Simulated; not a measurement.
# A series of single points on C

System: C (P6₃/mmc, 4 atoms in the cell).
Method: Kohn-Sham DFT of a periodic cell, LDA, built-in PAW, no spin polarisation.

The 7 runs differ only in the geometry, by an even scaling of the cell at fixed fractional positions. The structure derives from an entry of the Crystallography Open Database.

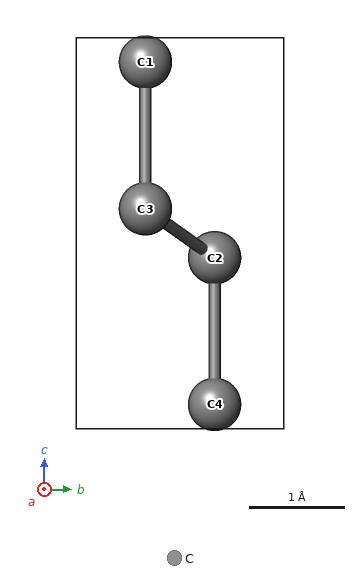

Figure 1. The structure of run 4 (ball-and-stick view of the cell of the calculation, along the a axis; atoms are numbered from 1 in the order of the input).

## Input of run 4
```yaml
crystal:
  lattice:
    - [2.5221, 0.0, 0.0]
    - [-1.26105, 2.1842026709, 0.0]
    - [0.0, 0.0, 4.1186]
  atoms:
    - { symbol: C, position: [0.6666666667, 0.3333333333, 0.9375] }
    - { symbol: C, position: [0.3333333333, 0.6666666667, 0.4375] }
    - { symbol: C, position: [0.6666666667, 0.3333333333, 0.5625] }
    - { symbol: C, position: [0.3333333333, 0.6666666667, 0.0625] }
hamiltonian:
  xc: lda
  pseudopotentials: { kind: paw }
kpoints:
  mp_grid: { grid: [12, 12, 7] }
scf:
  occupations: { method: fermi_dirac, width: 0.05 }
output:
  forces: true
  stress: true
  eigenvalues: true
```

Command:
```bash
dft run input.yaml --threads 2 --pin off --max-ram 5632MiB --backend cpu --events-out ev --progress --plain --runs-dir out
```

Lattice vectors (Å) and fractional positions of run 4:
```
   2.522100    0.000000    0.000000
  -1.261050    2.184203    0.000000
   0.000000    0.000000    4.118600
C   0.666667  0.333333  0.937500
C   0.333333  0.666667  0.437500
C   0.666667  0.333333  0.562500
C   0.333333  0.666667  0.062500
```

Run 5 differs from it as follows:
```diff
-    - [2.5221, 0.0, 0.0]
-    - [-1.26105, 2.1842026709, 0.0]
-    - [0.0, 0.0, 4.1186]
+    - [2.5388031358, 0.0, 0.0]
+    - [-1.2694015679, 2.1986680108, 0.0]
+    - [0.0, 0.0, 4.1458762916]
```

## Results, with one run withheld

```tsv
run	volume per atom (Å³)	free energy per atom, from the lowest run given (meV)	pressure (GPa)	gap on the mesh (eV)
1	5.332	10.36	17.93	2.98
2	5.445	1.52	7.14	3.05
3	5.559	0.00	−2.67	3.12
4	5.672	5.10	−11.58	3.19
5	5.786	?	?	?
6	5.899	32.74	−27.03	3.30
7	6.012	54.33	−33.72	3.36
```

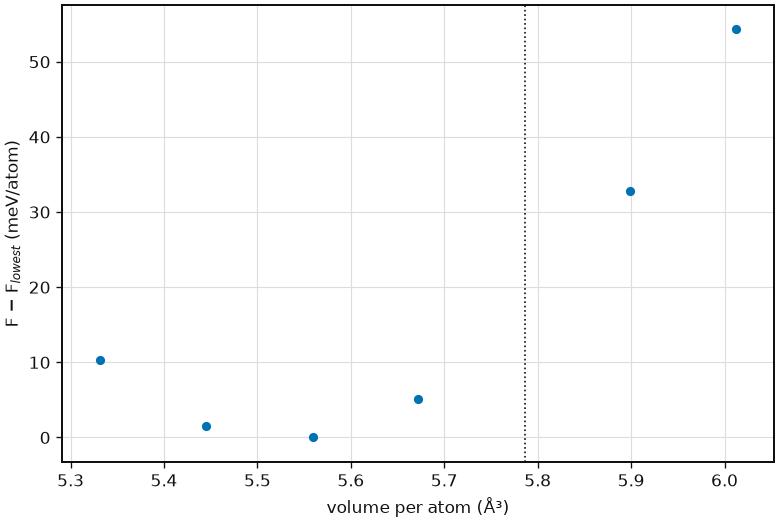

Figure 2. Free energy per atom of the runs given; the dotted line marks run 5.

Fit the runs given and predict run 5.

A cubic polynomial in V^(−2/3) (the Birch–Murnaghan form), fitted to the 6 runs given, misses them by at most 0.04 meV per atom. With x = V^(−2/3) − 0.31543 Å⁻², it reads F = 3.2696 − 1588.5 x + 1.7895e+05 x² − 1.253e+05 x³ (meV per atom). At run 5 it gives 16.23 meV per atom, and the run itself gives 16.18. The slope of the fit gives a pressure −dF/dV of −19.72 GPa there, and the run prints −19.67 GPa. The two needn't agree exactly: the fit is approximate, and the printed stress carries an error of its own. The fit has its minimum at 5.527 Å³ per atom, where V d²F/dV² gives 467 GPa. Cell shape and fractional positions are held, so this is the stiffness under even scaling; the relaxed bulk modulus wasn't computed. The gap on the mesh goes, without turning, from 2.98 eV in run 1 to 3.36 eV in run 7; run 5 has 3.24 eV. These are gaps of this functional on this mesh, which can miss the band edges; they aren't the measured gap.

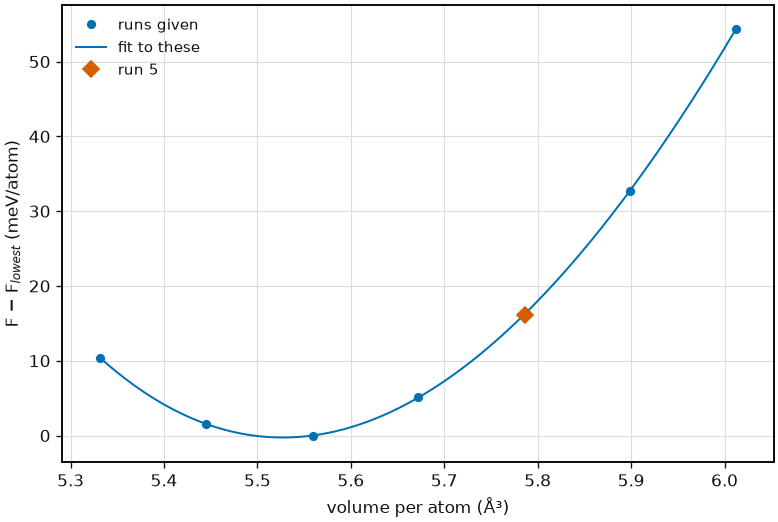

Figure 3. The fit and the withheld run.

## Output, shortened to warnings, some set-up lines, iterations and results (run 5)
```
Basis set: ecut = 420 eV, 451 PW (Γ)
Symmetry: 24 space group operations
k-points: 76 of 1008
Initial density: superposition of atomic densities (neutral atoms: chi_scale 0, normalization atom), corrected by the library's trained network
[...]
SCF iter   1: F=—  HF=-971.781980 eV  |F-HF|=—  |Δ(HF+E_count)|=         —  Δρ=7.56e-3  dr2=5.45e-3  ethr=1.77e-3  ⟨swp⟩=5.5  Hψ=5187  notcnv=0
SCF iter   2: F=—  HF=-971.780111 eV  |F-HF|=—  |Δ(HF+E_count)|=   1.87e-3  Δρ=3.51e-3  dr2=1.06e-3  ethr=3.41e-5  ⟨swp⟩=1.1  Hψ=1538  notcnv=0
SCF iter   3: F=—  HF=-971.779726 eV  |F-HF|=—  |Δ(HF+E_count)|=   3.85e-4  Δρ=1.79e-4  dr2=2.66e-6  ethr=6.61e-6  ⟨swp⟩=1.1  Hψ=953  notcnv=0
SCF iter   4: F=—  HF=-971.779725 eV  |F-HF|=—  |Δ(HF+E_count)|=   4.61e-7  Δρ=2.25e-5  dr2=4.41e-8  ethr=1.67e-8  ⟨swp⟩=2.0  Hψ=1490  notcnv=0
SCF iter   5: F=-971.779725 eV  HF=-971.779725 eV  |F-HF|=1.86e-10  |Δ(HF+E_count)|=   7.54e-9  Δρ=6.04e-6  dr2=2.09e-9  ethr=2.76e-10  ⟨swp⟩=2.7  Hψ=1490  notcnv=0
SCF iter   6: F=-971.779725 eV  HF=-971.779725 eV  |F-HF|=1.05e-11  |Δ(HF+E_count)|=  2.33e-10  Δρ=3.39e-7  dr2=1.73e-11  ethr=1.31e-11  ⟨swp⟩=1.8  Hψ=2377  notcnv=0
SCF 1 converged in 6 iterations: F = -971.779725 eV  dr2 = 1.73e-11
SCF converged after 6 iterations
Free energy (F): -971.779725 eV
Harris-Foulkes:  -971.779725 eV  (|F-HF|=1.05e-11)
Internal energy: -971.779725 eV  (E = F + TS)
E sigma→0 (E₀):  -971.779725 eV
Fermi energy:    14.613189 eV
--- Per-component energies (eV) ---
  E_band       = 62.778187
  E_kinetic    = 366.299586
  E_local      = -253.590192  (includes V_loc(G=0)·N_el)
  E_nonlocal   = 110.349367
  E_hartree    = 54.642852
  E_xc         = -192.689037
  E_vxc        = -239.811748  (∫ρ·V_xc dr)
  E_paw        = -366.725135  (= ΣΔE_a)
  E_vpaw       = -29.754523  (= ΣTr[D̂ρ^β])
  E_aug_tail   = 0.000047  (compensation charges beyond the density's cutoff)
  E_ewald      = -690.318543
  E_core_change = 0.251330  (= ΣΔE_core)
  E_smearing   = -0.000000  (= −TS)
  E_closure    = 0.000000  (closes the sum)
  Σ components = -971.779725   (vs F -971.779725, Δ=0.00e0)
--- Forces (eV/Å), atoms counted from 1 ---
  atom   1  C      0.00000000     0.00000000    -0.03673981
  atom   2  C      0.00000000    -0.00000000    -0.03673981
  atom   3  C     -0.00000000     0.00000000     0.03673981
  atom   4  C     -0.00000000    -0.00000000     0.03673981
  max |Σ_I F_I| component: 2.78e-17 eV/Å
--- Stress (GPa, compression-positive) ---
      -27.645853      -0.000000      -0.000000
        0.000000     -27.645853       0.000000
       -0.000000       0.000000      -3.716779
  P = ⅓ Tr σ = -19.6695 GPa (-196.695 kbar)
```

Cost: 7 timed runs behind this (LDA single point; inputs of 4 atoms) took 0.87 to 1.1 s of wall time each (median 1.1 s), on 2 threads of Arm Neoverse V1. The hosts were shared with other jobs. The program was a development build.
